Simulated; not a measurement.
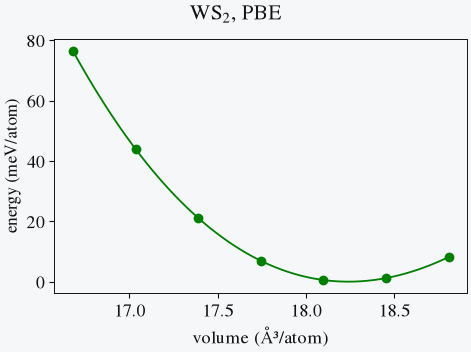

The figure shows the energy against volume for WS₂, space group R3m (No. 160).

Structure:
```
CELL_PARAMETERS angstrom
1.57900 0.91164 6.16333
-1.57900 0.91164 6.16333
0.00000 -1.82327 6.16333
ATOMIC_POSITIONS crystal
W 0.00000 0.00000 0.00000
S 0.58100 0.58100 0.58100
S 0.75030 0.75030 0.75030
```

How it was computed, with an electronic-structure code: plane-wave DFT, no spin polarisation; energies at scaled volumes of the given cell, shape and fractions fixed, counted from the fit's minimum, third-order Birch-Murnaghan fit. Level: PBE.

| setting | value |
| --- | --- |
| k mesh | 10×10×10 |
| occupations | Fermi–Dirac |
| smearing width | 0.05 eV |
| potentials | built-in PAW |
| wave cutoff | 420 eV |
| density cutoff | 1680 eV |

From this curve and the settings, what does the calculation give for the pressure at the same points?

The pressure falls from 17.00 GPa at volume 16.68 Å³/atom to −4.47 GPa at 18.81 Å³/atom, and changes sign near 18.25 Å³/atom.

```csv
volume (Å³/atom),pressure (GPa)
16.68,17.00
17.03,12.42
17.39,8.29
17.74,4.58
18.10,1.24
18.45,-1.76
18.81,-4.47
```

Keep in mind: the atomic fractions, and in a volume scan the shape, are frozen while scaling, which makes layered, chain and framework solids too stiff.

A run of the PBE equation of state behind this (3 atoms in its input) took 61 s (wall time) on one thread of Intel Xeon at 2.3 GHz. The host was shared, and the program was a development build.
